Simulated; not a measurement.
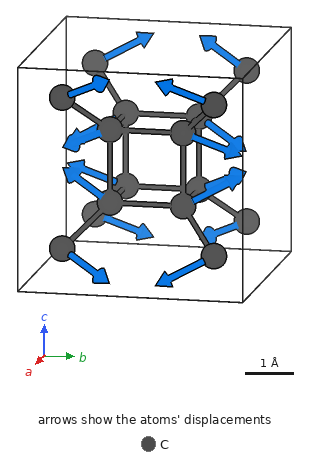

One vibrational mode of a crystal of C at the zone centre. The blue arrows are the displacements of the atoms (eigenvector over the root of the mass), of arbitrary overall length and sign. A ball-and-stick model of the conventional cell (2 times the calculation's cell), seen slightly off an axis. Lengths and directions refer to the drawn axes.

Theory: DFT LDA, scalar-relativistic, plane waves, PAW.

Input file:
```yaml
crystal:
  lattice:
    - [-2.4103982985, 2.4103982985, 2.4103982985]
    - [2.4103982985, -2.4103982985, 2.4103982985]
    - [2.4103982985, 2.4103982985, -2.4103982985]
  atoms:
    - { symbol: C, position: [0.3254710859, 0.0, 0.0] }
    - { symbol: C, position: [0.6745289141, 0.6745289141, 0.6745289141] }
    - { symbol: C, position: [0.0, 0.3254710859, 0.0] }
    - { symbol: C, position: [0.0, 0.0, 0.3254710859] }
    - { symbol: C, position: [0.0, 0.6745289141, 0.0] }
    - { symbol: C, position: [0.3254710859, 0.3254710859, 0.3254710859] }
    - { symbol: C, position: [0.6745289141, 0.0, 0.0] }
    - { symbol: C, position: [0.0, 0.0, 0.6745289141] }
basis:
  ecutwfc: 420
kpoints:
  mp_grid: { grid: [8, 8, 8] }
hamiltonian:
  xc: lda
scf:
  occupations: { method: gaussian, width: 0.05 }
output:
  eigenvalues: true
phonons:
  method: fd
  supercell: [1, 1, 1]
  amplitude: 0.02
  eigenvectors: true
  dielectric: false
```

Launched with:
```bash
dft run input.yaml --threads 2 --pin off --max-ram 5120MiB --backend cpu --events-out ev --progress --plain --runs-dir out
```

Frequencies are those without the non-analytic (LO–TO) term.

> Describe the mode and give its frequency.

This is the E_g mode (doubly degenerate; one member of the set is drawn) at 1022 cm⁻¹, optical level 6 of 9, counted from below, Raman-active by symmetry. Atoms of one kind move against one another, with no net shift of their sublattice; it stretches the C–C bonds (1.57 Å).

Timing: a run of the LDA phonon calculation behind this took 38 s of wall time on 2 threads of Intel Xeon at 2.5 GHz (Skylake/Cascade Lake), with a peak memory of 0.52 GiB. The host was shared, so the time is rough. The program was a development build.
